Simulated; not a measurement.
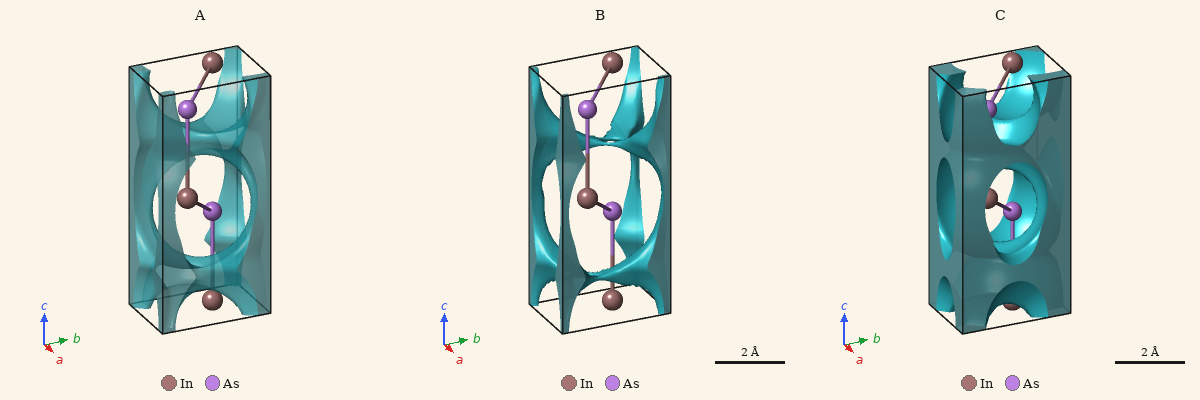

Three surfaces of the space that a probe's centre can reach in InAs (P6_3mc, No. 186), computed for probe radii of 0.35, 0.65, 0.85 Å, in shuffled order. Pale faces close the region where the drawn box cuts it.

Hard-sphere model; covalent radii (Cordero): In 1.42 Å, As 1.19 Å.

Source of the atomic positions: the end point of a relaxation in a fixed cell with DFT PBE, scalar-relativistic, plane waves, PAW.

```
In As
1.0
     4.31140    0.00000    0.00000
    -2.15570    3.73378    0.00000
     0.00000    0.00000    7.08879
In As
2 2
Direct
  0.66667 0.33333 0.50059
  0.33333 0.66667 0.00059
  0.66667 0.33333 0.87491
  0.33333 0.66667 0.37491
```

> Which panel belongs to which radius, and what does each show?

C: 0.35 Å, a three-dimensional network, 40 % of the volume. A: 0.65 Å, a three-dimensional network, 20 % of the volume. B: 0.85 Å, a three-dimensional network, 8.8 % of the volume. The larger the probe, the smaller the space left to it.

Cost: the PBE relaxation behind this (4 atoms in its input) took 25 s on one thread of Intel Xeon Platinum 8488C (Sapphire Rapids). Launch command: `dft run input.yaml --threads 1 --pin off --max-ram 2560MiB --backend cpu --events-out ev --progress --plain --runs-dir out`. The host was shared with other jobs. The program was a development build.
